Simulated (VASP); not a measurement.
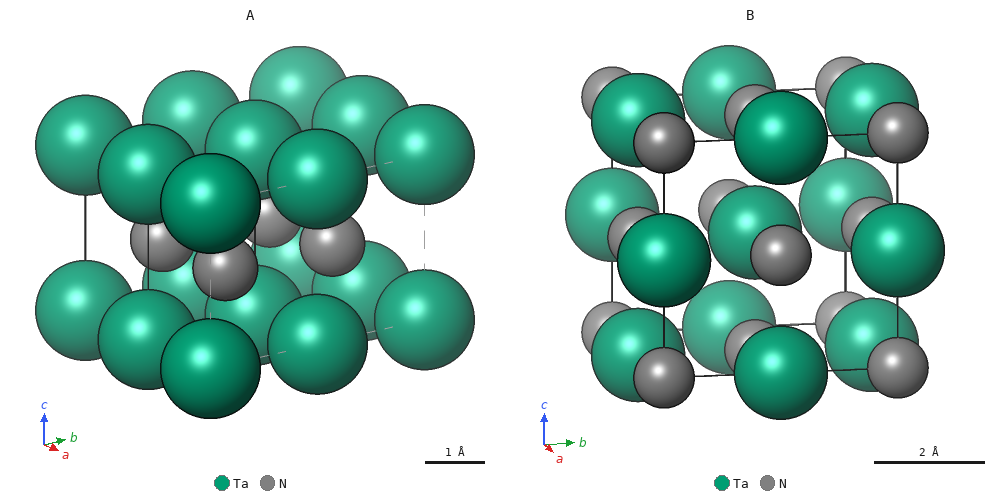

Two structures of TaN, each relaxed (cell and atoms) at zero pressure; conventional cells in solid outline, small ones repeated, each panel with its own scale. Alike in all runs: VASP 6.6.1; functional LDA; VASP's PAW LDA potentials, release 64 (Ta_pv, N); cutoff 600 eV; occupations fermi-dirac, width 0.05 eV; no spin polarisation; no spin-orbit coupling.

**Name the structure in each panel.**

A: tungsten carbide (WC) type, P-6m2; B: rock salt (NaCl type), Fm-3m.

**Which of these is lowest in energy, and how far above it do the others lie?**

A, then B (+297 meV/atom), static energies at zero smearing.

**Collect the results in a table.**

| panel | space group | E − E(lowest) (meV/atom) | volume (Å³/atom) |
| --- | --- | --- | --- |
| A | P-6m2 | 0 | 10.5 |
| B | Fm-3m | 297 | 10.3 |

The starts are database entries or structure types tried for this composition, and the most stable form need not be among them.

Caveat: spin-orbit coupling is left out, which matters for Ta, if less for volumes and forces than for levels.

Of two timed runs behind this (LDA cell relaxation; inputs of 2 atoms), the shorter took 23 s of wall time and the longer 34 s, on one MPI rank of Intel Xeon Platinum 8259CL (Skylake/Cascade Lake) or Intel Xeon Platinum 8488C (Sapphire Rapids). Launch command: `mpirun -np 1 vasp_std > vasp.out`. The hosts were shared with other jobs.
